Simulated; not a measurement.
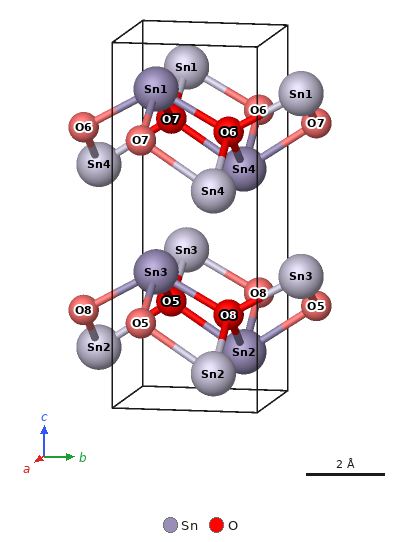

**Figure 1.** The structure (ball-and-stick view of the cell of the calculation, seen slightly off an axis; neighbours outside the cell are drawn fainter; atoms are numbered from 1 in the order of the input). An atom can appear more than once, as a periodic image. Near neighbours in the periodic cell (some may lie outside the picture): Sn has 4 O at 2.17 to 2.28 Å; O has 4 Sn at 2.17 to 2.28 Å.

## Mending a single-point calculation on SnO

System: SnO (P4mm, 8 atoms in the cell).
Method of run A: DFT, PBEsol, plane waves, PAW, Ueff = -5 eV on Sn p, no spin polarisation.

The structure derives from a Materials Project entry. Some settings of this run were made unusual or wrong on purpose. Text and figures count atoms from 1; the logs count them from 0 in places.

## Input file, run A
```yaml
crystal:
  lattice:
    - [2.6910265907, -2.691026366, 0.0]
    - [2.6910265907, 2.691026366, 0.0]
    - [0.0, 0.0, 9.5027697182]
  atoms:
    - { symbol: Sn, position: [0.7500077544, 0.2499922456, 0.8607084391] }
    - { symbol: Sn, position: [0.2499922456, 0.7500077544, 0.1182450655] }
    - { symbol: Sn, position: [0.7499922456, 0.2500077544, 0.3607084391] }
    - { symbol: Sn, position: [0.2500077544, 0.7499922456, 0.6182450655] }
    - { symbol: O, position: [0.2499958225, 0.2500041775, 0.25] }
    - { symbol: O, position: [0.7500041775, 0.7499958225, 0.75] }
    - { symbol: O, position: [0.2500041775, 0.2499958225, 0.75] }
    - { symbol: O, position: [0.7499958225, 0.7500041775, 0.25] }
basis:
  ecutwfc: 420
kpoints:
  mp_grid: { grid: [10, 10, 4] }
hamiltonian:
  xc: pbesol
  hubbard: { sites: [{ species: Sn, l: p, u_eff: -5.0 }] }
scf:
  occupations: { method: gaussian, width: 0.15 }
  max_iter: 50
output:
  forces: true
  eigenvalues: true
  stress: true
```

Launched with:
```bash
dft run input.yaml --threads 2 --pin off --max-ram 5120MiB --backend cpu --events-out ev --progress --plain --runs-dir out
```

Hardware: 2 threads of Intel Xeon @ 2.50GHz (Skylake/Cascade Lake), 189 GiB of memory available, shared host.

## Output, shortened to warnings, some set-up lines, iterations and results (run A)
```
Warning: at least one further symmetry operation maps every atom of the structure, as the run holds it, onto an atom to within 2.19e-5 (fractional), and is not used: no operation is sought that the atoms, as the run holds them, miss by more than 2.00e-5, twice crystal.symmetry.tolerance (1.0e-5). The run uses 4 unitary operations. The run imposes no operation that its atoms and lattice do not …
Warning: 8 further operations each map every atom onto an atom to within the bar at which the run's group was sought, crystal.symmetry.tolerance = 1.0e-5 (fractional) or twice it, and were not used: together with those that the run uses (4 unitary) they do not form a group (the best of them misses by 1.55e-5). An atom lies off a symmetric position by an amount comparable with the tolerance. The …
Basis set: ecut = 420 eV, 2695 PW (Γ), exchange–correlation on 54×54×128 points (8 copies of the dense FFT grid, shifted against one another)
Symmetry: 4 space group operations
k-points: 93 of 400 (time reversal used)
Initial density: superposition of atomic densities (chi_scale 0.1, normalization cell, long waves of neutral atoms under a Hubbard term (reshape's long-wave potential 0.15 eV rms, cloud 2.05 Å wide))
[...]
SCF iter   1: F=—  HF=-26056.568169 eV  |F-HF|=—  |Δ(HF+E_count)|=         —  Δρ=6.08e-2  dr2=6.16e0  ethr=3.10e-3  ⟨swp⟩=5.8  Hψ=17973  notcnv=0
SCF iter   2: F=—  HF=-26055.351302 eV  |F-HF|=—  |Δ(HF+E_count)|=    1.22e0  Δρ=2.47e-2  dr2=1.39e0  ethr=3.10e-3  ⟨swp⟩=4.0  Hψ=9812  notcnv=0  defer=232
SCF iter   3: F=—  HF=-26055.009046 eV  |F-HF|=—  |Δ(HF+E_count)|=   3.42e-1  Δρ=1.50e-2  dr2=6.53e-1  ethr=1.74e-3  ⟨swp⟩=2.9  Hψ=8290  notcnv=0  defer=232
SCF iter   4: F=—  HF=-26054.849808 eV  |F-HF|=—  |Δ(HF+E_count)|=   1.59e-1  Δρ=4.90e-3  dr2=8.24e-2  ethr=8.16e-4  ⟨swp⟩=2.6  Hψ=7262  notcnv=0  defer=232
SCF iter   5: F=—  HF=-26054.832805 eV  |F-HF|=—  |Δ(HF+E_count)|=   1.70e-2  Δρ=1.87e-3  dr2=7.58e-3  ethr=1.03e-4  ⟨swp⟩=2.3  Hψ=8864  notcnv=0  defer=226
SCF iter   6: F=—  HF=-26054.832154 eV  |F-HF|=—  |Δ(HF+E_count)|=   6.51e-4  Δρ=5.28e-4  dr2=5.83e-4  ethr=9.48e-6  ⟨swp⟩=3.0  Hψ=7982  notcnv=0  defer=226
SCF iter   7: F=—  HF=-26054.832201 eV  |F-HF|=—  |Δ(HF+E_count)|=   4.73e-5  Δρ=1.67e-4  dr2=6.41e-5  ethr=7.28e-7  ⟨swp⟩=2.3  Hψ=6490  notcnv=0  defer=226
SCF iter   8: F=—  HF=-26054.832198 eV  |F-HF|=—  |Δ(HF+E_count)|=   2.97e-6  Δρ=4.79e-5  dr2=3.48e-6  ethr=8.01e-8  ⟨swp⟩=2.8  Hψ=7802  notcnv=0  defer=226
SCF iter   9: F=—  HF=-26054.832199 eV  |F-HF|=—  |Δ(HF+E_count)|=   6.51e-7  Δρ=1.40e-5  dr2=3.75e-7  ethr=4.35e-9  ⟨swp⟩=2.0  Hψ=7808  notcnv=0  defer=226
SCF iter  10: F=-26054.832199 eV  HF=-26054.832199 eV  |F-HF|=3.71e-9  |Δ(HF+E_count)|=   3.88e-8  Δρ=3.90e-6  dr2=2.93e-8  ethr=1.25e-10  ⟨swp⟩=11.8  Hψ=21893  notcnv=0
SCF 1 converged in 10 iterations: F = -26054.832199 eV  dr2 = 2.93e-8
SCF converged after 10 iterations
Free energy (F): -26054.832199 eV
Harris-Foulkes:  -26054.832199 eV  (|F-HF|=3.71e-9)
Internal energy: -26054.820461 eV  (E = F + TS)
E sigma→0 (E₀):  -26054.826330 eV
Entropy (-TS):   -0.011738 eV (-1.467 meV/atom)
Fermi energy:    9.708225 eV
--- Per-component energies (eV) ---
  E_band       = -381.195309
  E_kinetic    = 1442.473645
  E_local      = -5169.964875  (includes V_loc(G=0)·N_el)
  E_nonlocal   = 72.900494
  E_hartree    = 2803.433415
  E_xc         = -1805.632337
  E_vxc        = -758.397017  (∫ρ·V_xc dr)
  E_hubbard    = -12.424502  (on-site DFT+U / exact-exchange correction)
  E_vhub       = -6.980901  (the Hubbard potential's part of the band-sum identity)
  E_paw        = -16873.881885  (= ΣΔE_a)
  E_vpaw       = -1568.102871  (= ΣTr[D̂ρ^β])
  E_aug_tail   = 0.009510  (compensation charges beyond the density's cutoff)
  E_ewald      = -6513.014437
  E_core_change = 1.280511  (= ΣΔE_core)
  E_smearing   = -0.011738  (= −TS)
  E_closure    = 0.000000  (closes the sum)
  Σ components = -26054.832199   (vs F -26054.832199, Δ=0.00e0)
--- Forces (eV/Å), atoms counted from 1 ---
  atom   1  Sn     0.00000000     0.00011655     1.02661763
  atom   2  Sn     0.00000000    -0.00004253     0.22206532
  atom   3  Sn     0.00000000    -0.00011655     1.02661763
  atom   4  Sn     0.00000000     0.00004253     0.22206532
  atom   5  O     -0.00004471     0.00005572    -0.62433910
  atom   6  O     -0.00004471    -0.00005572    -0.62433910
  atom   7  O      0.00004471    -0.00005572    -0.62433910
  atom   8  O      0.00004471     0.00005572    -0.62433910
  max |Σ_I F_I| component: 9.49e-6 eV/Å
--- Stress (GPa, compression-positive) ---
       -2.565440       0.000000       0.000000
        0.000000      -2.565427       0.000000
        0.000000       0.000000      -1.877639
  P = ⅓ Tr σ = -2.3362 GPa (-23.362 kbar)
Occupation matrices written to [file]
```

### What should be changed in this input?

The input was spoiled on purpose: an enormous or negative U (`hamiltonian.hubbard`). Such a U lies far outside the physical range. The run converged all the same; its numbers are those of the faulty input and shouldn't be used.

A run of the same system that converges differs from this input as follows (lines with − go, lines with + come):
```diff
-  hubbard: { sites: [{ species: Sn, l: p, u_eff: -5.0 }] }
-  max_iter: 50
```

## Output, shortened to warnings, some set-up lines, iterations and results (run B)
```
Warning: at least one further symmetry operation maps every atom of the structure, as the run holds it, onto an atom to within 2.19e-5 (fractional), and is not used: no operation is sought that the atoms, as the run holds them, miss by more than 2.00e-5, twice crystal.symmetry.tolerance (1.0e-5). The run uses 4 unitary operations. The run imposes no operation that its atoms and lattice do not …
Warning: 8 further operations each map every atom onto an atom to within the bar at which the run's group was sought, crystal.symmetry.tolerance = 1.0e-5 (fractional) or twice it, and were not used: together with those that the run uses (4 unitary) they do not form a group (the best of them misses by 1.55e-5). An atom lies off a symmetric position by an amount comparable with the tolerance. The …
Basis set: ecut = 420 eV, 2695 PW (Γ), exchange–correlation on 54×54×128 points (8 copies of the dense FFT grid, shifted against one another)
Symmetry: 4 space group operations
k-points: 93 of 400 (time reversal used)
Initial density: superposition of atomic densities (neutral atoms: chi_scale 0, normalization atom), corrected by the library's trained network
[...]
SCF iter   1: F=—  HF=-26042.758899 eV  |F-HF|=—  |Δ(HF+E_count)|=         —  Δρ=1.39e-2  dr2=2.23e-1  ethr=1.77e-3  ⟨swp⟩=6.2  Hψ=17191  notcnv=0
SCF iter   2: F=—  HF=-26042.886660 eV  |F-HF|=—  |Δ(HF+E_count)|=   1.28e-1  Δρ=2.50e-2  dr2=7.57e-1  ethr=2.79e-4  ⟨swp⟩=2.0  Hψ=9417  notcnv=0  defer=254  recentre
SCF iter   3: F=—  HF=-26042.707465 eV  |F-HF|=—  |Δ(HF+E_count)|=   1.79e-1  Δρ=1.22e-3  dr2=1.78e-3  ethr=2.79e-4  ⟨swp⟩=2.0  Hψ=6557  notcnv=0  defer=254
SCF iter   4: F=—  HF=-26042.707804 eV  |F-HF|=—  |Δ(HF+E_count)|=   3.40e-4  Δρ=4.94e-4  dr2=4.28e-4  ethr=2.22e-6  ⟨swp⟩=2.0  Hψ=8912  notcnv=0  defer=126
SCF iter   5: F=—  HF=-26042.707692 eV  |F-HF|=—  |Δ(HF+E_count)|=   1.12e-4  Δρ=1.30e-4  dr2=2.30e-5  ethr=5.35e-7  ⟨swp⟩=3.0  Hψ=7957  notcnv=0  defer=126
SCF iter   6: F=—  HF=-26042.707616 eV  |F-HF|=—  |Δ(HF+E_count)|=   7.68e-5  Δρ=3.39e-5  dr2=2.32e-6  ethr=2.88e-8  ⟨swp⟩=2.1  Hψ=5417  notcnv=0  defer=119
SCF iter   7: F=-26042.707616 eV  HF=-26042.707616 eV  |F-HF|=3.40e-9  |Δ(HF+E_count)|=   5.65e-8  Δρ=5.80e-6  dr2=4.31e-8  ethr=1.25e-10  ⟨swp⟩=9.2  Hψ=23164  notcnv=0
SCF 1 converged in 7 iterations: F = -26042.707616 eV  dr2 = 4.31e-8
SCF converged after 7 iterations
Free energy (F): -26042.707616 eV
Harris-Foulkes:  -26042.707616 eV  (|F-HF|=3.40e-9)
Internal energy: -26042.704137 eV  (E = F + TS)
E sigma→0 (E₀):  -26042.705876 eV
Entropy (-TS):   -0.003479 eV (-0.435 meV/atom)
Fermi energy:    10.147462 eV
--- Per-component energies (eV) ---
  E_band       = -359.317407
  E_kinetic    = 1447.628339
  E_local      = -5188.745021  (includes V_loc(G=0)·N_el)
  E_nonlocal   = 72.811670
  E_hartree    = 2816.574675
  E_xc         = -1808.661351
  E_vxc        = -761.887412  (∫ρ·V_xc dr)
  E_paw        = -16870.588128  (= ΣΔE_a)
  E_vpaw       = -1562.282245  (= ΣTr[D̂ρ^β])
  E_aug_tail   = 0.009607  (compensation charges beyond the density's cutoff)
  E_ewald      = -6513.014437
  E_core_change = 1.280511  (= ΣΔE_core)
  E_smearing   = -0.003479  (= −TS)
  E_closure    = -0.000000  (closes the sum)
  Σ components = -26042.707616   (vs F -26042.707616, Δ=0.00e0)
--- Forces (eV/Å), atoms counted from 1 ---
  atom   1  Sn     0.00000000     0.00013046     0.75974454
  atom   2  Sn     0.00000000    -0.00005972     0.58834806
  atom   3  Sn     0.00000000    -0.00013046     0.75974454
  atom   4  Sn     0.00000000     0.00005972     0.58834806
  atom   5  O     -0.00004326     0.00005718    -0.67405316
  atom   6  O     -0.00004326    -0.00005718    -0.67405316
  atom   7  O      0.00004326    -0.00005718    -0.67405316
  atom   8  O      0.00004326     0.00005718    -0.67405316
  max |Σ_I F_I| component: 2.74e-5 eV/Å
--- Stress (GPa, compression-positive) ---
        0.360526       0.000000       0.000000
        0.000000       0.360540       0.000000
        0.000000       0.000000      -0.111891
  P = ⅓ Tr σ = 0.2031 GPa (2.031 kbar)
```

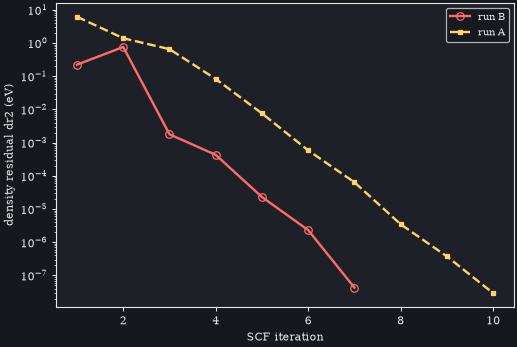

**Figure 2.** Convergence of the two runs: density residual dr2 against the SCF iteration. Run B takes 7 iterations in all, and run A takes 10.

## The two runs side by side

```csv
quantity,run A,run B
outcome,converged,converged
free energy per atom (eV),−3256.8540,−3255.3385
"energy per atom, smearing taken to zero (eV)",−3256.8533,−3255.3382
gap on the mesh (eV),0.00,0.00
pressure (GPa),−2.34,0.20
largest force (eV/Å),1.027,0.760
SCF iterations,10,7
irreducible k-points,93,93
plane waves at Γ,2695,2695
wall time (shared host),88 s,48 s
```

The total energies belong to different models, so their difference says nothing on which is more stable or more accurate. The pressure goes from −2.34 to 0.20 GPa. The largest force goes from 1.027 to 0.760 eV/Å. The SCF takes 7 iterations against 10. On the same kind of shared host run B took about 0.54 times as long. The two runs start from different initial densities, which also moves the count.
